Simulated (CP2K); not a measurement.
# Energy of Bi along an even scaling of the cell

System: Bi (C2/m, 2 atoms in the cell).
Method: Kohn-Sham DFT of a periodic cell, PBEsol, GTH-PBE with UZH-TZVP basis, no spin polarisation (CP2K 2026.2).

The 6 runs differ only in the geometry, by an even scaling of the cell at fixed fractional positions. The structure derives from a Materials Project entry.

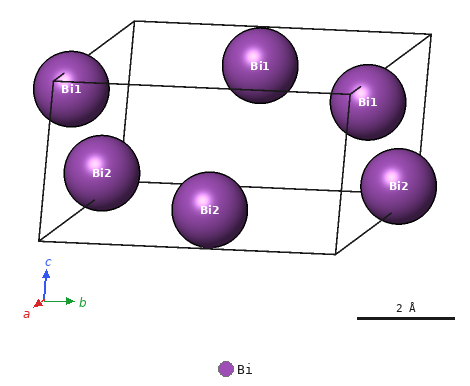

Figure 1. The structure of run 4 (spheres-only view of the cell 2 times as large as that of the calculation, set on its symmetry axes, seen slightly off an axis; atoms are numbered from 1 in the order of the input). An atom can appear more than once, as a periodic image.

**Input of run 4**
```
&GLOBAL
  PROJECT bi_eos
  RUN_TYPE ENERGY_FORCE
  PRINT_LEVEL LOW
&END GLOBAL
&FORCE_EVAL
  METHOD QS
  STRESS_TENSOR ANALYTICAL
  &DFT
    BASIS_SET_FILE_NAME BASIS_MOLOPT_UZH
    POTENTIAL_FILE_NAME POTENTIAL_UZH
    WFN_RESTART_FILE_NAME previous-RESTART.kp
    &MGRID
      CUTOFF 450
      REL_CUTOFF 60
      NGRIDS 4
    &END MGRID
    &QS
      METHOD GPW
      EPS_DEFAULT 1.0E-10
    &END QS
    &KPOINTS
      SCHEME MONKHORST-PACK 6 6 9
      GAMMA_CENTERED T
      SYMMETRY T
      SYMMETRY_BACKEND SPGLIB
    &END KPOINTS
    &SCF
      SCF_GUESS RESTART
      EPS_SCF 1.0E-6
      MAX_SCF 100
      ADDED_MOS 10
      CHOLESKY OFF
      EPS_EIGVAL 1.0E-7
      &DIAGONALIZATION ON
        ALGORITHM STANDARD
      &END DIAGONALIZATION
      &MIXING ON
        METHOD BROYDEN_MIXING
        ALPHA 0.4
        BETA 1.5
        NBUFFER 8
      &END MIXING
      &SMEAR ON
        METHOD FERMI_DIRAC
        ELECTRONIC_TEMPERATURE 580.23
      &END SMEAR
    &END SCF
    &XC
      &XC_FUNCTIONAL
        &GGA_X_PBE_SOL
        &END GGA_X_PBE_SOL
        &GGA_C_PBE_SOL
        &END GGA_C_PBE_SOL
      &END XC_FUNCTIONAL
    &END XC
    &PRINT
      &KPOINTS ON
      &END KPOINTS
      &MULLIKEN ON
      &END MULLIKEN
      &MO ON
        ENERGIES T
        OCCUPATION_NUMBERS T
        &EACH
          QS_SCF 0
        &END EACH
        ADD_LAST NUMERIC
      &END MO
    &END PRINT
  &END DFT
  &SUBSYS
    &CELL
      A 4.7196932059 0.0000000000 0.0000000000
      B 0.5060916906 4.6924807041 0.0000000000
      C -0.9438916478 -0.8475651852 3.1341701374
      PERIODIC XYZ
    &END CELL
    &COORD
      SCALED
      Bi  0.7530610000 0.7530610000 0.8573820000
      Bi  0.2469390000 0.2469390000 0.1426180000
    &END COORD
    &KIND Bi
      BASIS_SET TZVP-MOLOPT-PBE-GTH-q5
      POTENTIAL GTH-PBE-q5
    &END KIND
    &PRINT
      &ATOMIC_COORDINATES ON
      &END ATOMIC_COORDINATES
      &CELL ON
      &END CELL
    &END PRINT
  &END SUBSYS
  &PRINT
    &FORCES ON
    &END FORCES
    &STRESS_TENSOR ON
    &END STRESS_TENSOR
  &END PRINT
&END FORCE_EVAL
```

Command:
```bash
OMP_NUM_THREADS=1 cp2k.psmp -i bi_eos.inp -o bi_eos.out
```

Lattice vectors (Å) and fractional positions of run 4:
```
   4.719693    0.000000    0.000000
   0.506092    4.692481    0.000000
  -0.943892   -0.847565    3.134170
Bi  0.753061  0.753061  0.857382
Bi  0.246939  0.246939  0.142618
```

Run 3 differs from it as follows:
```diff
-      A 4.7196932059 0.0000000000 0.0000000000
-      B 0.5060916906 4.6924807041 0.0000000000
-      C -0.9438916478 -0.8475651852 3.1341701374
+      A 4.6571733516 0.0000000000 0.0000000000
+      B 0.4993877000 4.6303213228 0.0000000000
+      C -0.9313882994 -0.8363378343 3.0926530616
```

**Results, with one run withheld**

```csv
run,volume per atom (Å³),"free energy per atom, from the lowest run given (meV)",pressure (GPa)
1,31.984,14.13,3.29
2,32.665,3.05,1.95
3,33.345,?,?
4,34.706,0.00,−1.29
5,35.387,7.34,−2.15
6,36.067,18.14,−2.92
```

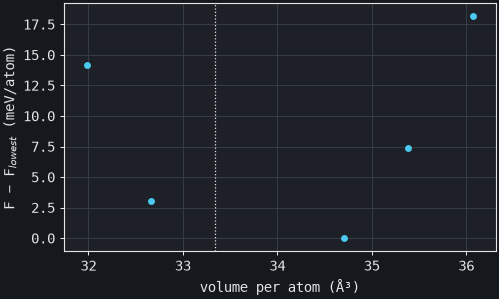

Figure 2. Free energy per atom of the runs given; the dotted line marks run 3.

Estimate the energy of run 3 from the others.

A cubic polynomial in V^(−2/3) (the Birch–Murnaghan form), fitted to the 5 runs given, misses them by under 0.01 meV per atom. With x = V^(−2/3) − 0.09510 Å⁻², it reads F = −3.2995 − 1459.2 x + 1.3514e+06 x² + 3.5508e+06 x³ (meV per atom). At run 3 it gives −2.62 meV per atom, and the run itself gives −2.63. The slope of the fit gives a pressure −dF/dV of 0.75 GPa there, and the run prints 0.75 GPa. The fit has its minimum at 33.810 Å³ per atom, where V d²F/dV² gives 52.3 GPa. Cell shape and fractional positions are held, so this is the stiffness under even scaling; the relaxed bulk modulus wasn't computed.

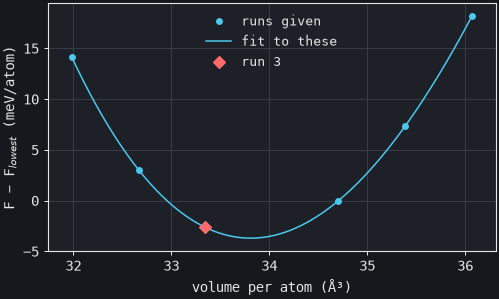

Figure 3. The fit and the withheld run.

**Some lines of the output (run 3)**
```
[...]
 CELL| Volume [angstrom^3]:                                            66.690617
 CELL_REF| Volume [angstrom^3]:                                        66.690617
                        Smear method:                                FERMI_DIRAC
  Step     Update method      Time    Convergence         Total energy    Change
  Fermi energy:                                                 0.18449476175909
  Total energy:                                               -10.95230182893698
  Total energy (extrapolated to T->0):                        -10.95214961136212
 MO| E(Fermi):            0.184495 a.u.          5.020358 eV
 MO| Band gap:            0.038908 a.u.          1.058743 eV
 MO| Band gap:            0.132510 a.u.          3.605769 eV
 MO| Band gap:            0.031553 a.u.          0.858613 eV
 MO| Band gap:            0.014902 a.u.          0.405498 eV
 MO| Band gap:            0.087485 a.u.          2.380598 eV
```

Notes: Spin–orbit coupling is left out, which matters for Bi.

Time and hardware: 6 timed runs behind this (PBEsol single point; inputs of 2 atoms) took 20 to 22 s of wall time each (median 20 s), on one thread of Arm Neoverse V2. The hosts were shared, so the times are rough.
